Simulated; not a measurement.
# RhI3: what the fields show

Input

```
crystal:
  lattice:
    - [3.4597693508, -5.9921699262, 0.0256467974]
    - [3.4597693508, 5.9921699262, 0.0256467974]
    - [-2.0612100187, 0.0, 7.2876954203]
  atoms:
    - { symbol: Rh, position: [0.8332915281, 0.1667084719, 0.0] }
    - { symbol: Rh, position: [0.1667084719, 0.8332915281, 0.0] }
    - { symbol: I, position: [0.9181456414, 0.5597640216, 0.2062831794] }
    - { symbol: I, position: [0.0818543586, 0.4402359784, 0.7937168206] }
    - { symbol: I, position: [0.4402359784, 0.0818543586, 0.7937168206] }
    - { symbol: I, position: [0.5597640216, 0.9181456414, 0.2062831794] }
    - { symbol: I, position: [0.2017603408, 0.2017603408, 0.206314477] }
    - { symbol: I, position: [0.7982396592, 0.7982396592, 0.793685523] }
basis:
  ecutwfc: 420
kpoints:
  mp_grid: { grid: [6, 6, 4] }
hamiltonian:
  xc: pbe
scf:
  occupations: { method: gaussian, width: 0.02 }
output:
  forces: true
  stress: true
  eigenvalues: true
  write_density: true
  write_potential: true
  elf: true
  volumetric_format: npy
relax:
  adjacent_minimum: "off"
  f_tol: 0.01
  max_steps: 80
  cell: { stress_tol: 0.05 }
```

Run with:

```sh
dft run input.yaml --threads 4 --pin off --max-ram 10240MiB --backend cpu --events-out ev --progress --plain --runs-dir out
```

Below, planes, directions and counts refer to the conventional cell (a = 6.92 Å, b = 11.98 Å, c = 7.57 Å, α = 90.00°, β = 105.37°, γ = 90.00°).

The fields are those of the relaxed geometry.

Space group C2/m; a cell that goes back to a database of computed crystals (as listed there, or changed since), not necessarily the ambient phase; started from the database_12 prototype, which need not be the ambient phase; computed without spin polarisation.

These are results of DFT PBE, scalar-relativistic, plane waves, PAW, not measurements.

The density is the valence pseudo-density of a PAW calculation; it isn't the true density close to the nuclei.

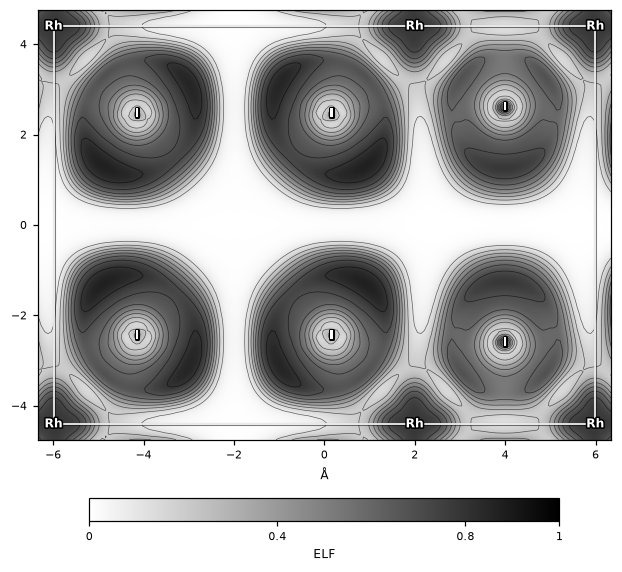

Figure 1. Electron localisation function on the (101̄) plane of the conventional cell.

> What do the fields say about this system?

- The plane passes through Rh and I nuclei.
- Rh–I (2.69 Å): the ELF is about 0.55 at the midpoint.
- The features right at Rh lie inside the PAW spheres, where the map follows smoothed inner orbitals and isn't to be read closely.

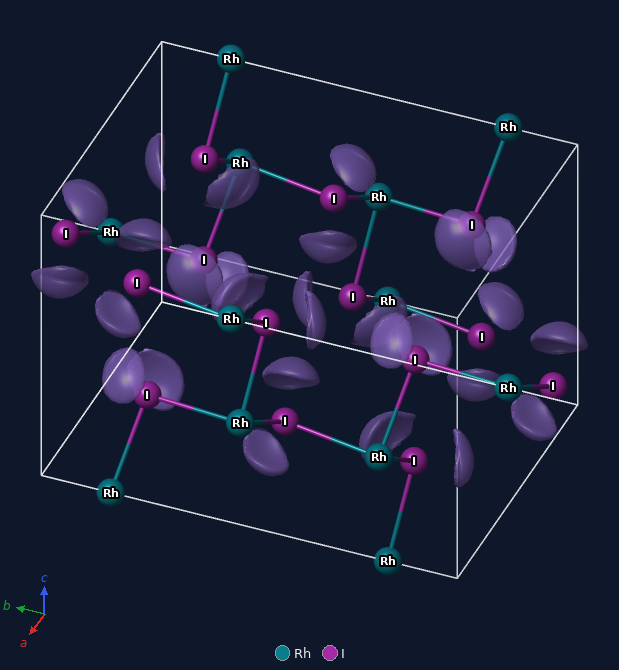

Figure 2. Isosurface of the electron localisation function at 0.8 (purple), seen at an oblique angle. Only the valence region is drawn (cores and ρ < 0.01 e/Å³ removed). Sticks mark near contacts.

> Where are the electrons localised?

The surface consists of 24 lobes on I, pointing away from the bonds (lone pairs, which may merge into one lobe), counted in one cell of 16 atoms. Regions shared between cells count once.

> Does the calculation give a band gap?

It is gapped, with a Kohn–Sham gap of 1.1 eV at the computed k-points (the band edges may lie off the mesh, which would make the gap smaller).

The PBE cell relaxation behind this (8 atoms in its input) took 53 s of wall time on 4 threads of Intel Xeon Platinum 8488C (Sapphire Rapids), with a peak memory of 1.4 GiB. The host was shared, and the program was a development build.
